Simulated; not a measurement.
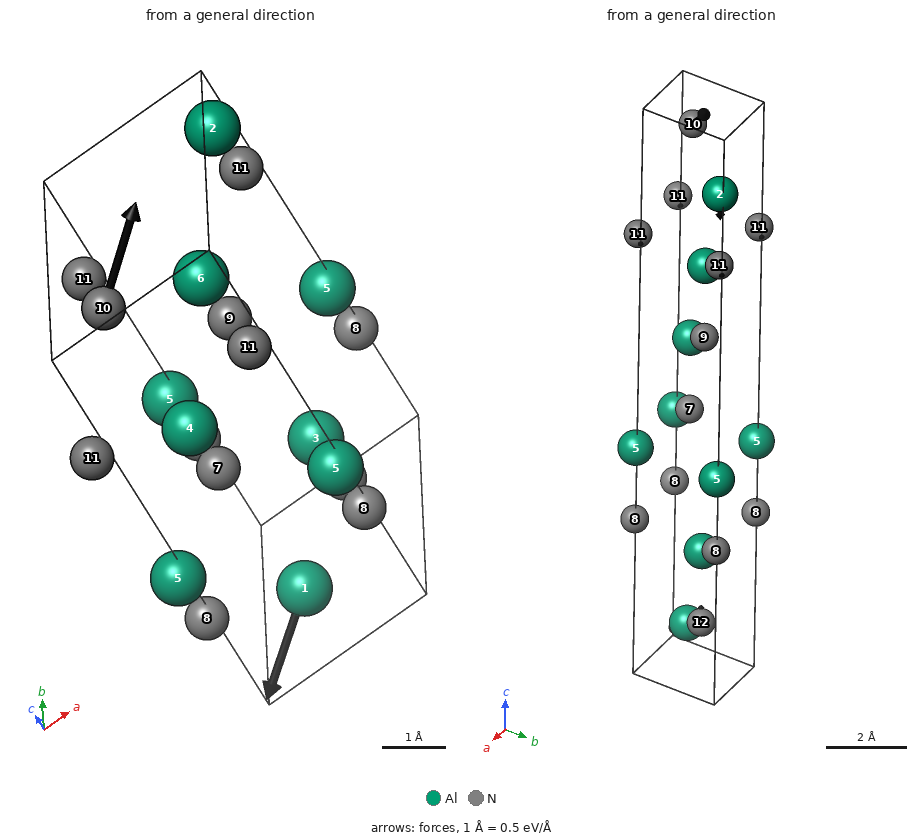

Spheres-only representation of a periodic structure, projected from two general directions. The wireframe shows the cell (the run's own, in a reduced setting). The arrows are the computed forces on the atoms.

System: AlN. Level of theory and settings: DFT PBE, scalar-relativistic, plane waves, PAW, plane waves to 420 eV, k-points about 0.30 Å⁻¹ apart, Gaussian smearing of 0.05 eV, no spin polarisation.

Is this an equilibrium geometry?

Answer. No. The atoms still feel forces of up to about 0.75 eV/Å, far above a usual threshold of 0.01 to 0.03 eV/Å.

Which atom is furthest from force balance?

Answer. Al1 and N10, about 0.75 eV/Å.

The structure comes from a structure listed in the Materials Project. The cell was then strained or its atoms displaced on purpose. The program was used for an electronic-structure calculation on it.

The PBE single point behind this (12 atoms in its input) took 8.7 s of wall time on 2 threads of Intel Xeon Platinum 8259CL (Skylake/Cascade Lake), with a peak memory of 0.5 GiB. The host was shared with other jobs. The program was a development build.
